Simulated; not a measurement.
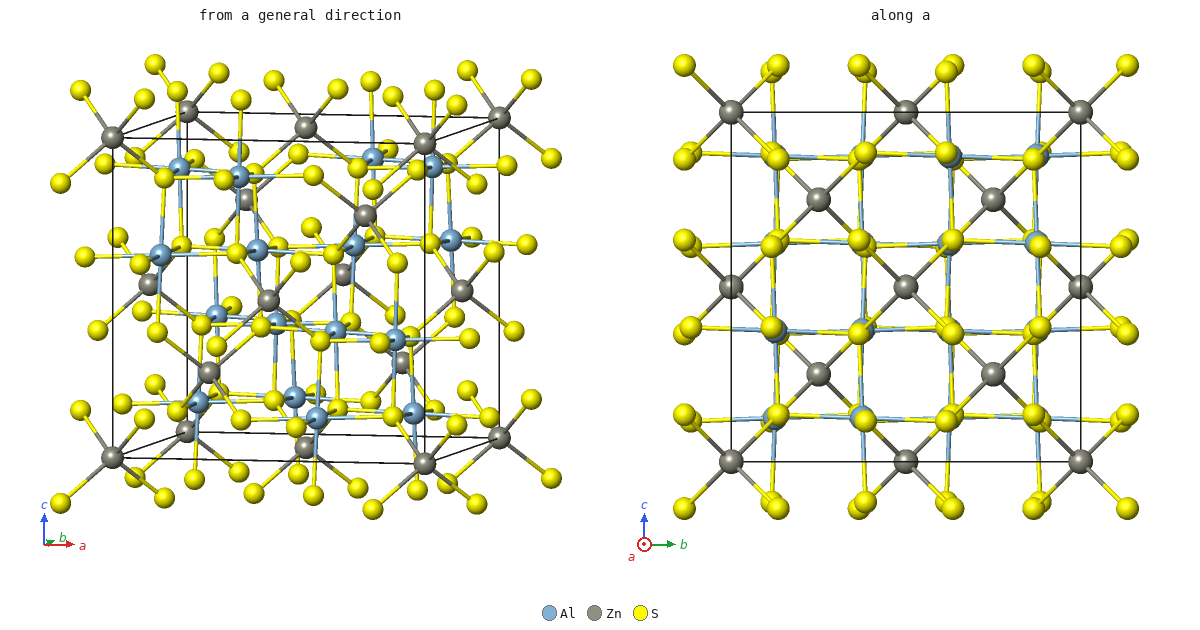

Drawn in the ball-and-stick manner and seen from a general direction and along the a axis. The edges of the conventional unit cell are marked. Some neighbours outside the box are added.

The composition is Al2ZnS4.

**Which prototype does it follow?**

Spinel.

**Describe the environment of the Al atoms.**

Six S in a distorted octahedral arrangement.

**How many neighbours does Zn have, and of what kind?**

Each Zn has four S in a tetrahedral arrangement.

**In how many dimensions do the bonds extend?**

The bonds build a three-dimensional framework.

Provenance: a structure listed in the Materials Project. Earlier steps of the study may have refined or changed the cell and positions. An electronic-structure calculation with the program was run on it.

Time and hardware: the run behind this (14 atoms in its input) took 1.7 min on one NVIDIA H100 GPU, with 2 threads of AMD EPYC 7R13 (Zen 3). The host was shared, and the program was a development build.
